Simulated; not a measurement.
**Geometry relaxation, with input and output: LiSi9O18 (part 1 of 3)**

- system: LiSi9O18 (defect cell, 28 atoms in the cell)
- method: DFT PBE, scalar-relativistic, plane waves, PAW, spin-polarised

The structure derives from a Materials Project entry. It belongs to a series of runs on one base structure; here: Li interstitial, charge +0, atoms relaxed at the host's cell. Figures and captions count atoms from 1; the log counts them from 0 in places.

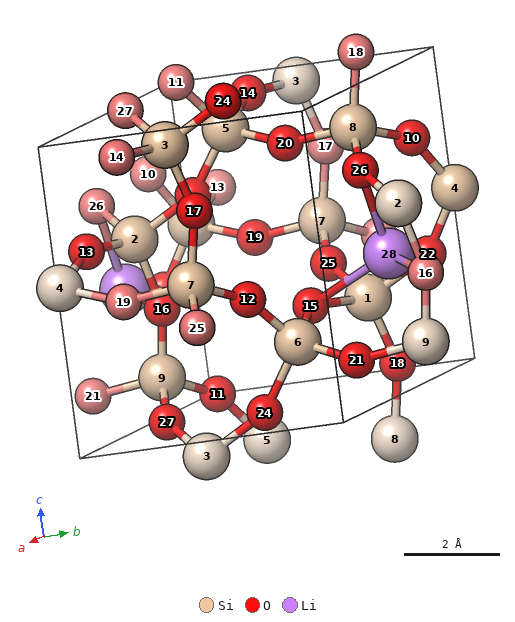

Figure 1. The structure as given in the input (ball-and-stick view of the cell of the calculation, seen slightly off an axis; neighbours outside the cell are drawn fainter; atoms are numbered from 1 in the order of the input). An atom can appear more than once, as a periodic image.

Input:
```yaml
crystal:
  lattice:
    - [-5.105377928, 0.0, 5.5850467967]
    - [2.552688964, -4.4213869816, 5.5850467967]
    - [2.552688964, 4.4213869816, 5.5850467967]
  atoms:
    - { symbol: Si, position: [0.2777777778, 0.7777777778, 0.2777777778] }
    - { symbol: Si, position: [0.6111111111, 0.1111111111, 0.6111111111] }
    - { symbol: Si, position: [0.9444444444, 0.4444444444, 0.9444444444] }
    - { symbol: Si, position: [0.0644212347, 0.0449074722, 0.5556321439], spin: 0.091 }
    - { symbol: Si, position: [0.3888888889, 0.3888888889, 0.8888888889] }
    - { symbol: Si, position: [0.7288716485, 0.7291430729, 0.2347315006], spin: 0.091 }
    - { symbol: Si, position: [1.0, 0.5, 0.5] }
    - { symbol: Si, position: [0.3347612929, 0.8364987063, 0.8294986367], spin: 0.091 }
    - { symbol: Si, position: [0.6659439933, 0.1731508906, 0.1714606182], spin: 0.091 }
    - { symbol: O, position: [0.1447053974, 0.9510457517, 0.743312866], spin: 0.091 }
    - { symbol: O, position: [0.4857974806, 0.2777777778, 0.069758075] }
    - { symbol: O, position: [0.8191308139, 0.6111111111, 0.4030914083] }
    - { symbol: O, position: [0.8333333333, 0.0413530361, 0.6253136306] }
    - { symbol: O, position: [0.1666666667, 0.3746863694, 0.9586469639] }
    - { symbol: O, position: [0.5154888915, 0.6840634497, 0.3119839598], spin: 0.091 }
    - { symbol: O, position: [0.6095665339, 0.1780031622, 0.3808151072], spin: 0.091 }
    - { symbol: O, position: [0.930241925, 0.5142025194, 0.7222222222] }
    - { symbol: O, position: [0.2635752583, 0.8475358528, 0.0555555556] }
    - { symbol: O, position: [0.069758075, 0.2777777778, 0.4857974806] }
    - { symbol: O, position: [0.4030914083, 0.6111111111, 0.8191308139] }
    - { symbol: O, position: [0.7456331883, 0.947824661, 0.154113132], spin: 0.091 }
    - { symbol: O, position: [0.1616379226, 0.9633382472, 0.3733551456], spin: 0.091 }
    - { symbol: O, position: [0.5, 0.2919802972, 0.7080197028] }
    - { symbol: O, position: [0.8333333333, 0.6253136306, 0.0413530361] }
    - { symbol: O, position: [0.1808691861, 0.5969085917, 0.3888888889] }
    - { symbol: O, position: [0.5051267903, 0.9309956874, 0.7160761618], spin: 0.091 }
    - { symbol: O, position: [0.8475358528, 0.2635752583, 0.0555555556] }
    - { symbol: Li, position: [0.4436099591, 0.9634041488, 0.4323283933], spin: 0.091 }
  host:
    lattice:
      - [5.105377928, 0.0, 0.0]
      - [-2.552688964, 4.4213869816, 0.0]
      - [0.0, 0.0, 5.5850467967]
    atoms:
      - { symbol: Si, position: [0.0, 0.5, 0.3333333333] }
      - { symbol: Si, position: [0.5, 0.5, 0.6666666667] }
      - { symbol: Si, position: [0.5, 0.0, 0.0] }
      - { symbol: O, position: [0.5839605944, 0.7919802972, 0.8333333333] }
      - { symbol: O, position: [0.7919802972, 0.5839605944, 0.5] }
      - { symbol: O, position: [0.7919802972, 0.2080197028, 0.1666666667] }
      - { symbol: O, position: [0.4160394056, 0.2080197028, 0.8333333333] }
      - { symbol: O, position: [0.2080197028, 0.4160394056, 0.5] }
      - { symbol: O, position: [0.2080197028, 0.7919802972, 0.1666666667] }
basis:
  ecutwfc: 420
  xc_grid: 2
kpoints:
  mp_grid: { grid: [2, 2, 2], shift: [0.5, 0.5, 0.5] }
hamiltonian:
  xc: pbe
scf:
  occupations: { method: gaussian, width: 0.01 }
output:
  forces: true
  stress: false
  eigenvalues: true
  populations: true
  charged_corrections: { defect_position: [0.44444444, 0.94444444, 0.44444444] }
  write_density: true
  write_potential: true
  elf: true
  volumetric_format: npy
magnetization:
  spin_polarized: true
relax:
  adjacent_minimum: "off"
  f_tol: 0.025
  max_steps: 45
```

Command:
```bash
dft run input.yaml --threads 4 --pin off --max-ram 10240MiB --backend cpu --events-out ev --progress --plain --runs-dir out
```

The program's output:
```
Engine: dft, aarch64-unknown-linux-gnu
Pseudopotentials: kind: paw
Pseudopotential: Si, paw, valence charge 4, recommended cutoff 420 eV (normal), Si.paw
Pseudopotential: O, paw, valence charge 6, recommended cutoff 420 eV (normal), O.paw
Pseudopotential: Li, paw, valence charge 3, recommended cutoff 420 eV (normal), Li.paw
Functional definition: PBE
  parameter kappa = 0.804
  parameter beta = 0.06672455060314922
  exchange = pbe_x(kappa = kappa, mu = beta*pi^2/3)
  correlation = pbe_c(beta = beta)
Crystal: 28 atoms, lattice volume = 378.211 Å³
Basis set: ecut = 420 eV, 7411 PW (Γ), exchange–correlation on 108×108×108 points (8 copies of the dense FFT grid, shifted against one another)
Bands: 103, of which v1, the nominal top of the filled ones, is band 74 counted from 1 (73 counted from 0)
Symmetry: 1 space group operations
Space group: P1 (ITA 1), of the structure as read, at distance tolerance 7.2e-5 Å
Magnetic group: BNS 1.1 (UNI 1), of the structure as read, at distance tolerance 7.2e-5 Å
k-points: 4 of 8 (time reversal used)
Non-local potential: Si, projectors of the file, l = 0: 2, l = 1: 2, l = 2: 2
Non-local potential: O, projectors of the file, l = 0: 2, l = 1: 2, l = 2: 1
Non-local potential: Li, projectors of the file, l = 0: 3, l = 1: 2, l = 2: 1
PAW form: soft (Blöchl's): semilocal exchange-correlation on the pseudo side does not see the compensation charge
PAW one-centre angular grid: Si, 110 points (default); XC on 64 Gauss nodes
PAW one-centre angular grid: O, 110 points (default); XC on 64 Gauss nodes
PAW one-centre angular grid: Li, 110 points (default); XC on 64 Gauss nodes
Initial density: superposition of atomic densities (chi_scale 0.1, normalization cell, long waves kept (reshape's long-wave potential 0.20 eV rms))
Starting moments: Σ|m| = 1.001 μB on 11 of 28 sites
Initial wavefunctions: pseudopotential atomic-orbital guess
Functional: x = pbe(κ = 0.804, μ = 0.2195149727645171), c = pbe(β = 0.06672455060314922)
SCF iter   1: F=—  HF=-16182.130329 eV  |F-HF|=—  |Δ(HF+E_count)|=         —  Δρ=6.19e-2 (↑5.94e-2 ↓6.19e-2)  dr2=5.14e1  dr2_m=4.49e-2  M=0.500 μB ∫|m|=0.508 μB  β_m=0.30  ethr=3.10e-3  ⟨swp⟩=6.0  Hψ=3685  notcnv=0  defer=54
preconditioner: auto → Resta (q_TF=auto, 2.331 Å⁻¹)  ε∞=3.1  [insulator: Δε(μ)=0.019 eV  Ē_g=13.913 eV  σ=0.010 eV  W_gap=0.82  n_scr=88 (ndim 8)  ℏωp=19.9 eV  f_vac=0.017  D(μ)=12.02/eV (n_scr^D=88)  ε∞_Penn≈3.1]
spin=Collinear: Resta preconditioning applied to the charge; magnetization (m = ρ↑ − ρ↓) channel mixes plain (no charge-response kernel on spin).
SCF iter   2: F=—  HF=-16169.729556 eV  |F-HF|=—  |Δ(HF+E_count)|=    1.24e1  Δρ=2.85e-2 (↑2.67e-2 ↓2.85e-2)  dr2=1.12e1  dr2_m=2.33e-2  M=0.500 μB ∫|m|=0.508 μB  β_m=0.30  ethr=3.10e-3  ⟨swp⟩=3.0  Hψ=1604  notcnv=0  defer=198
SCF iter   3: F=—  HF=-16167.218556 eV  |F-HF|=—  |Δ(HF+E_count)|=    2.51e0  Δρ=1.50e-2 (↑1.45e-2 ↓1.50e-2)  dr2=1.54e0  dr2_m=1.26e-2  M=0.500 μB ∫|m|=0.510 μB  β_m=0.30  ethr=3.10e-3  ⟨swp⟩=2.8  Hψ=1373  notcnv=0  defer=198
SCF iter   4: F=—  HF=-16167.131559 eV  |F-HF|=—  |Δ(HF+E_count)|=   8.70e-2  Δρ=2.44e-3 (↑2.07e-3 ↓2.44e-3)  dr2=5.43e-2  dr2_m=7.11e-3  M=0.500 μB ∫|m|=0.507 μB  β_m=0.30  ethr=1.05e-3  ⟨swp⟩=3.2  Hψ=1166  notcnv=0  defer=198
SCF iter   5: F=—  HF=-16167.149722 eV  |F-HF|=—  |Δ(HF+E_count)|=   1.82e-2  Δρ=1.61e-3 (↑1.61e-3 ↓1.61e-3)  dr2=2.14e-2  dr2_m=3.78e-3  M=0.500 μB ∫|m|=0.507 μB  β_m=0.30  ethr=3.69e-5  ⟨swp⟩=2.6  Hψ=942  notcnv=0  defer=197
SCF iter   6: F=—  HF=-16167.167491 eV  |F-HF|=—  |Δ(HF+E_count)|=   1.78e-2  Δρ=9.02e-4 (↑8.78e-4 ↓9.02e-4)  dr2=2.65e-3  dr2_m=1.99e-3  M=0.500 μB ∫|m|=0.507 μB  β_m=0.30  ethr=1.45e-5  ⟨swp⟩=3.0  Hψ=1138  notcnv=0  defer=197
SCF iter   7: F=—  HF=-16167.171541 eV  |F-HF|=—  |Δ(HF+E_count)|=   4.05e-3  Δρ=6.09e-4 (↑6.09e-4 ↓5.97e-4)  dr2=7.44e-4  dr2_m=1.08e-3  M=0.500 μB ∫|m|=0.508 μB  β_m=0.30  ethr=1.80e-6  ⟨swp⟩=2.0  Hψ=1082  notcnv=0  defer=197
Mixer restart at iter 7: flushing history
spin-set hold released at iteration 7 (site moments contracting): the magnetisation degrees of freedom join the quasi-Newton model from the next iteration; the mixer history was flushed
SCF iter   8: F=—  HF=-16167.172284 eV  |F-HF|=—  |Δ(HF+E_count)|=   7.43e-4  Δρ=4.51e-4 (↑4.51e-4 ↓4.39e-4)  dr2=4.42e-4  dr2_m=5.88e-4  M=0.500 μB ∫|m|=0.508 μB  β_m=0.65  ethr=5.06e-7  ⟨swp⟩=1.9  Hψ=755  notcnv=0  defer=197
SCF iter   9: F=—  HF=-16167.173491 eV  |F-HF|=—  |Δ(HF+E_count)|=   1.21e-3  Δρ=5.03e-5 (↑5.03e-5 ↓4.60e-5)  dr2=2.93e-5  dr2_m=3.44e-6  M=0.500 μB ∫|m|=0.512 μB  β_m=0.79  ethr=3.00e-7  ⟨swp⟩=2.5  Hψ=1258  notcnv=0  defer=197
SCF iter  10: F=—  HF=-16167.173528 eV  |F-HF|=—  |Δ(HF+E_count)|=   3.72e-5  Δρ=3.53e-5 (↑3.53e-5 ↓2.87e-5)  dr2=1.30e-5  dr2_m=4.16e-7  M=0.500 μB ∫|m|=0.512 μB  β_m=0.77  ethr=1.06e-8  ⟨swp⟩=22.2  Hψ=9067  notcnv=0
SCF iter  11: F=—  HF=-16167.173535 eV  |F-HF|=—  |Δ(HF+E_count)|=   6.70e-6  Δρ=8.15e-6 (↑8.12e-6 ↓8.15e-6)  dr2=1.02e-6  dr2_m=3.63e-8  M=0.500 μB ∫|m|=0.512 μB  β_m=0.84  ethr=8.87e-9  ⟨swp⟩=13.4  Hψ=6425  notcnv=0
SCF iter  12: F=-16167.173535 eV  HF=-16167.173535 eV  |F-HF|=1.67e-7  |Δ(HF+E_count)|=   2.93e-7  Δρ=5.26e-6 (↑5.26e-6 ↓5.08e-6)  dr2=3.13e-7  dr2_m=9.79e-9  M=0.500 μB ∫|m|=0.512 μB  ethr=6.96e-10  ⟨swp⟩=11.2  Hψ=5750  notcnv=0
SCF 1 converged in 12 iterations: F = -16167.173535 eV  dr2 = 3.13e-7
  greatest PAW one-centre occupation: 1.000 electrons in one spin orbital (limit 2), on the Li atom at site 27 (counted from 0), in its partial waves of l = 0
relax step   1: F+E_penalty+E_count = -16167.17353468 eV  Δ(F+E_penalty+E_count) = +0.000e0 eV  max|allowed force component| = 4.832e0 eV/Å  Δτ_max = 0.0000 Å  (12 SCF iters, dr2 threshold 1.56e-5 eV, accepted)
Initial density: handed on by an earlier stage of this run
Starting moments: Σ|m| = 1.001 μB on 11 of 28 sites; this step starts from the density that it was given
Initial wavefunctions: those handed on with the density
iter 1 solved again at ethr=6.26e-5 eV; its pass at ethr=3.10e-3 eV (dr2=9.20e-2 eV) is discarded
SCF iter   1: F=—  HF=-16168.102215 eV  |F-HF|=—  |Δ(HF+E_count)|=         —  Δρ=3.05e-3 (↑2.85e-3 ↓3.05e-3)  dr2=9.16e-2  dr2_m=3.35e-4  M=0.500 μB ∫|m|=0.512 μB  β_m=0.30  ethr=6.26e-5  ⟨swp⟩=2.0  Hψ=2690  notcnv=0  defer=193
preconditioner: auto → Resta (q_TF=auto, 2.331 Å⁻¹)  ε∞=3.4  [insulator: Δε(μ)=0.016 eV  Ē_g=12.848 eV  σ=0.010 eV  W_gap=0.73  n_scr=88 (ndim 8)  ℏωp=19.9 eV  f_vac=0.156  D(μ)=19.30/eV (n_scr^D=172)  ε∞_Penn≈3.4]
spin=Collinear: Resta preconditioning applied to the charge; magnetization (m = ρ↑ − ρ↓) channel mixes plain (no charge-response kernel on spin).
SCF iter   2: F=—  HF=-16168.085363 eV  |F-HF|=—  |Δ(HF+E_count)|=   1.69e-2  Δρ=1.93e-3 (↑1.79e-3 ↓1.93e-3)  dr2=3.73e-2  dr2_m=1.95e-4  M=0.500 μB ∫|m|=0.512 μB  β_m=0.53  ethr=6.23e-5  ⟨swp⟩=2.0  Hψ=675  notcnv=0  defer=193
SCF iter   3: F=—  HF=-16168.075976 eV  |F-HF|=—  |Δ(HF+E_count)|=   9.39e-3  Δρ=5.48e-4 (↑5.31e-4 ↓5.48e-4)  dr2=2.90e-3  dr2_m=2.00e-5  M=0.500 μB ∫|m|=0.511 μB  β_m=0.54  ethr=2.54e-5  ⟨swp⟩=3.0  Hψ=1152  notcnv=0  defer=193
SCF iter   4: F=—  HF=-16168.075701 eV  |F-HF|=—  |Δ(HF+E_count)|=   2.75e-4  Δρ=1.59e-4 (↑1.59e-4 ↓1.49e-4)  dr2=4.40e-4  dr2_m=2.14e-6  M=0.500 μB ∫|m|=0.511 μB  β_m=0.77  ethr=1.97e-6  ⟨swp⟩=2.0  Hψ=1111  notcnv=0  defer=193
SCF iter   5: F=-16168.075731 eV  HF=-16168.075754 eV  |F-HF|=2.30e-5  |Δ(HF+E_count)|=   5.28e-5  Δρ=6.30e-5 (↑6.30e-5 ↓6.26e-5)  dr2=4.88e-5  dr2_m=7.47e-8  M=0.500 μB ∫|m|=0.511 μB  ethr=6.80e-8  ⟨swp⟩=19.9  Hψ=8620  notcnv=0
SCF 2 converged in 5 iterations: F = -16168.075731 eV  dr2 = 4.88e-5
relax step   2: F+E_penalty+E_count = -16168.07573101 eV  Δ(F+E_penalty+E_count) = -9.022e-1 eV  max|allowed force component| = 3.271e0 eV/Å  Δτ_max = 0.0506 Å  (5 SCF iters, dr2 threshold 1.00e-4 eV, accepted)
[... from here on the SCF iterations and repeated set-up lines of each step are left out, up to the last step ...]
SCF 3 converged in 6 iterations: F = -16169.088895 eV  dr2 = 4.81e-5
relax step   3: F+E_penalty+E_count = -16169.08889541 eV  Δ(F+E_penalty+E_count) = -1.013e0 eV  max|allowed force component| = 3.122e-1 eV/Å  Δτ_max = 0.2000 Å  (6 SCF iters, dr2 threshold 1.00e-4 eV, accepted)
SCF 4 converged in 7 iterations: F = -16169.180833 eV  dr2 = 1.22e-6
relax step   4: F+E_penalty+E_count = -16169.18083339 eV  Δ(F+E_penalty+E_count) = -9.194e-2 eV  max|allowed force component| = 2.093e-1 eV/Å  Δτ_max = 0.1305 Å  (7 SCF iters, dr2 threshold 6.09e-6 eV, accepted)
SCF 5 converged in 9 iterations: F = -16169.229906 eV  dr2 = 1.71e-6
relax step   5: F+E_penalty+E_count = -16169.22990619 eV  Δ(F+E_penalty+E_count) = -4.907e-2 eV  max|allowed force component| = 1.108e-1 eV/Å  Δτ_max = 0.2000 Å  (9 SCF iters, dr2 threshold 2.74e-6 eV, accepted)
SCF 6 converged in 9 iterations: F = -16169.255438 eV  dr2 = 2.43e-6
relax step   6: F+E_penalty+E_count = -16169.25543811 eV  Δ(F+E_penalty+E_count) = -2.553e-2 eV  max|allowed force component| = 8.009e-2 eV/Å  Δτ_max = 0.1463 Å  (9 SCF iters, dr2 threshold 3.45e-6 eV, accepted)
SCF 7 converged in 10 iterations: F = -16169.274902 eV  dr2 = 4.18e-7
relax step   7: F+E_penalty+E_count = -16169.27490218 eV  Δ(F+E_penalty+E_count) = -1.946e-2 eV  max|allowed force component| = 1.500e-1 eV/Å  Δτ_max = 0.1950 Å  (10 SCF iters, dr2 threshold 1.80e-6 eV, accepted)
SCF 8 converged in 8 iterations: F = -16169.285207 eV  dr2 = 7.00e-6
relax step   8: F+E_penalty+E_count = -16169.28520750 eV  Δ(F+E_penalty+E_count) = -1.031e-2 eV  max|allowed force component| = 2.530e-1 eV/Å  Δτ_max = 0.1416 Å  (8 SCF iters, dr2 threshold 1.18e-5 eV, accepted)
SCF 9 converged in 7 iterations: F = -16169.301704 eV  dr2 = 3.05e-5
relax step   9: F+E_penalty+E_count = -16169.30170443 eV  Δ(F+E_penalty+E_count) = -1.650e-2 eV  max|allowed force component| = 1.141e-1 eV/Å  Δτ_max = 0.2000 Å  (7 SCF iters, dr2 threshold 6.40e-5 eV, accepted)
SCF 10 converged in 8 iterations: F = -16169.330963 eV  dr2 = 2.94e-8
relax step  10: F+E_penalty+E_count = -16169.33096295 eV  Δ(F+E_penalty+E_count) = -2.926e-2 eV  max|allowed force component| = 1.509e-1 eV/Å  Δτ_max = 0.1964 Å  (8 SCF iters, dr2 threshold 2.64e-6 eV, accepted)
SCF 11 converged in 9 iterations: F = -16169.375742 eV  dr2 = 9.26e-7
relax step  11: F+E_penalty+E_count = -16169.37574151 eV  Δ(F+E_penalty+E_count) = -4.478e-2 eV  max|allowed force component| = 2.291e-1 eV/Å  Δτ_max = 0.1950 Å  (9 SCF iters, dr2 threshold 4.63e-6 eV, accepted)
SCF 12 converged in 7 iterations: F = -16169.430450 eV  dr2 = 2.58e-5
relax step  12: F+E_penalty+E_count = -16169.43044996 eV  Δ(F+E_penalty+E_count) = -5.471e-2 eV  max|allowed force component| = 2.765e-1 eV/Å  Δτ_max = 0.1930 Å  (7 SCF iters, dr2 threshold 5.25e-5 eV, accepted)
SCF 13 converged in 7 iterations: F = -16169.519124 eV  dr2 = 2.86e-5
relax step  13: F+E_penalty+E_count = -16169.51912354 eV  Δ(F+E_penalty+E_count) = -8.867e-2 eV  max|allowed force component| = 2.799e-1 eV/Å  Δτ_max = 0.1951 Å  (7 SCF iters, dr2 threshold 7.65e-5 eV, accepted)
SCF 14 converged in 7 iterations: F = -16169.616133 eV  dr2 = 3.24e-5
relax step  14: F+E_penalty+E_count = -16169.61613346 eV  Δ(F+E_penalty+E_count) = -9.701e-2 eV  max|allowed force component| = 2.395e-1 eV/Å  Δτ_max = 0.1955 Å  (7 SCF iters, dr2 threshold 7.83e-5 eV, accepted)
SCF 15 converged in 8 iterations: F = -16169.715972 eV  dr2 = 1.15e-5
relax step  15: F+E_penalty+E_count = -16169.71597198 eV  Δ(F+E_penalty+E_count) = -9.984e-2 eV  max|allowed force component| = 1.476e-1 eV/Å  Δτ_max = 0.2000 Å  (8 SCF iters, dr2 threshold 4.20e-5 eV, accepted)
SCF 16 converged in 9 iterations: F = -16169.775739 eV  dr2 = 1.16e-6
relax step  16: F+E_penalty+E_count = -16169.77573934 eV  Δ(F+E_penalty+E_count) = -5.977e-2 eV  max|allowed force component| = 1.300e-1 eV/Å  Δτ_max = 0.2000 Å  (9 SCF iters, dr2 threshold 8.27e-6 eV, accepted)
SCF 17 converged in 9 iterations: F = -16169.831530 eV  dr2 = 1.04e-6
relax step  17: F+E_penalty+E_count = -16169.83153042 eV  Δ(F+E_penalty+E_count) = -5.579e-2 eV  max|allowed force component| = 1.774e-1 eV/Å  Δτ_max = 0.1954 Å  (9 SCF iters, dr2 threshold 6.42e-6 eV, accepted)
SCF 18 converged in 8 iterations: F = -16169.884983 eV  dr2 = 6.35e-6
relax step  18: F+E_penalty+E_count = -16169.88498328 eV  Δ(F+E_penalty+E_count) = -5.345e-2 eV  max|allowed force component| = 3.229e-1 eV/Å  Δτ_max = 0.1975 Å  (8 SCF iters, dr2 threshold 2.44e-5 eV, accepted)
SCF 19 converged in 7 iterations: F = -16169.943305 eV  dr2 = 3.17e-5
relax step  19: F+E_penalty+E_count = -16169.94330520 eV  Δ(F+E_penalty+E_count) = -5.832e-2 eV  max|allowed force component| = 1.810e-1 eV/Å  Δτ_max = 0.2000 Å  (7 SCF iters, dr2 threshold 1.00e-4 eV, accepted)
SCF 20 converged in 7 iterations: F = -16169.974354 eV  dr2 = 2.16e-6
relax step  20: F+E_penalty+E_count = -16169.97435380 eV  Δ(F+E_penalty+E_count) = -3.105e-2 eV  max|allowed force component| = 3.638e-2 eV/Å  Δτ_max = 0.1452 Å  (7 SCF iters, dr2 threshold 1.03e-5 eV, accepted)
SCF iter   1: F=—  HF=-16169.978502 eV  |F-HF|=—  |Δ(HF+E_count)|=         —  Δρ=1.25e-3 (↑1.14e-3 ↓1.25e-3)  dr2=1.31e-2  dr2_m=1.29e-4  M=0.500 μB ∫|m|=0.505 μB  β_m=0.30  ethr=9.05e-5  ⟨swp⟩=3.2  Hψ=1697  notcnv=0  defer=187
preconditioner: auto → Kerker (q_TF=auto, 2.331 Å⁻¹)  [metal: Δε(μ)=0.005 eV  Ē_g=12.855 eV  σ=0.010 eV  W_gap=0.26  n_scr=88 (ndim 8)  ℏωp=19.9 eV  f_vac=0.141  D(μ)=31.97/eV (n_scr^D=378)]
spin=Collinear: Kerker preconditioning applied to the charge; magnetization (m = ρ↑ − ρ↓) channel mixes plain (no charge-response kernel on spin).
SCF iter   2: F=—  HF=-16169.977497 eV  |F-HF|=—  |Δ(HF+E_count)|=   1.01e-3  Δρ=9.41e-4 (↑8.58e-4 ↓9.41e-4)  dr2=7.91e-3  dr2_m=7.24e-5  M=0.500 μB ∫|m|=0.504 μB  β_m=0.65  ethr=8.90e-6  ⟨swp⟩=1.5  Hψ=962  notcnv=0  defer=184
SCF iter   3: F=—  HF=-16169.975888 eV  |F-HF|=—  |Δ(HF+E_count)|=   1.61e-3  Δρ=1.94e-4 (↑1.92e-4 ↓1.94e-4)  dr2=3.11e-4  dr2_m=4.19e-7  M=0.500 μB ∫|m|=0.504 μB  β_m=0.63  ethr=5.38e-6  ⟨swp⟩=2.0  Hψ=1280  notcnv=0  defer=184
SCF iter   4: F=—  HF=-16169.975865 eV  |F-HF|=—  |Δ(HF+E_count)|=   2.35e-5  Δρ=8.88e-5 (↑8.71e-5 ↓8.88e-5)  dr2=8.02e-5  dr2_m=1.28e-7  M=0.500 μB ∫|m|=0.504 μB  β_m=0.81  ethr=2.11e-7  ⟨swp⟩=2.0  Hψ=964  notcnv=0  defer=184
SCF iter   5: F=—  HF=-16169.976334 eV  |F-HF|=—  |Δ(HF+E_count)|=   4.70e-4  Δρ=3.57e-5 (↑3.54e-5 ↓3.57e-5)  dr2=1.75e-5  dr2_m=8.13e-9  M=0.500 μB ∫|m|=0.504 μB  β_m=0.82  ethr=5.46e-8  ⟨swp⟩=2.1  Hψ=1111  notcnv=0  defer=184
SCF iter   6: F=—  HF=-16169.976332 eV  |F-HF|=—  |Δ(HF+E_count)|=   2.42e-6  Δρ=1.26e-5 (↑1.26e-5 ↓1.23e-5)  dr2=4.86e-6  dr2_m=1.13e-9  M=0.500 μB ∫|m|=0.504 μB  β_m=0.91  ethr=1.19e-8  ⟨swp⟩=3.0  Hψ=1249  notcnv=0  defer=184
SCF iter   7: F=—  HF=-16169.976333 eV  |F-HF|=—  |Δ(HF+E_count)|=   1.06e-6  Δρ=9.39e-6 (↑9.39e-6 ↓9.29e-6)  dr2=1.37e-6  dr2_m=2.84e-10  M=0.500 μB ∫|m|=0.504 μB  β_m=0.85  ethr=3.31e-9  ⟨swp⟩=2.0  Hψ=1047  notcnv=0  defer=184
SCF iter   8: F=—  HF=-16169.976333 eV  |F-HF|=—  |Δ(HF+E_count)|=   1.27e-7  Δρ=3.04e-6 (↑3.04e-6 ↓3.01e-6)  dr2=3.12e-7  dr2_m=3.24e-10  M=0.500 μB ∫|m|=0.504 μB  β_m=0.92  ethr=9.29e-10  ⟨swp⟩=2.0  Hψ=1077  notcnv=0  defer=184
SCF iter   9: F=-16169.976333 eV  HF=-16169.976333 eV  |F-HF|=5.93e-9  |Δ(HF+E_count)|=   1.10e-7  Δρ=9.88e-7 (↑9.88e-7 ↓9.73e-7)  dr2=4.00e-8  dr2_m=1.01e-11  M=0.500 μB ∫|m|=0.504 μB  ethr=6.80e-11  ⟨swp⟩=17.6  Hψ=6534  notcnv=0
SCF 21 converged in 9 iterations: F = -16169.976333 eV  dr2 = 4.00e-8
relax step  21: F+E_penalty+E_count = -16169.97633281 eV  Δ(F+E_penalty+E_count) = -1.979e-3 eV  max|allowed force component| = 2.466e-2 eV/Å  Δτ_max = 0.0293 Å  (9 SCF iters, accepted)
```

Time and hardware: the PBE relaxation behind this (28 atoms in its input) needed 4.5 min (wall time) on 4 threads of Arm Neoverse V2, with a peak memory of 1.1 GiB. The machine was shared, so the time is rough. The program was a development build.
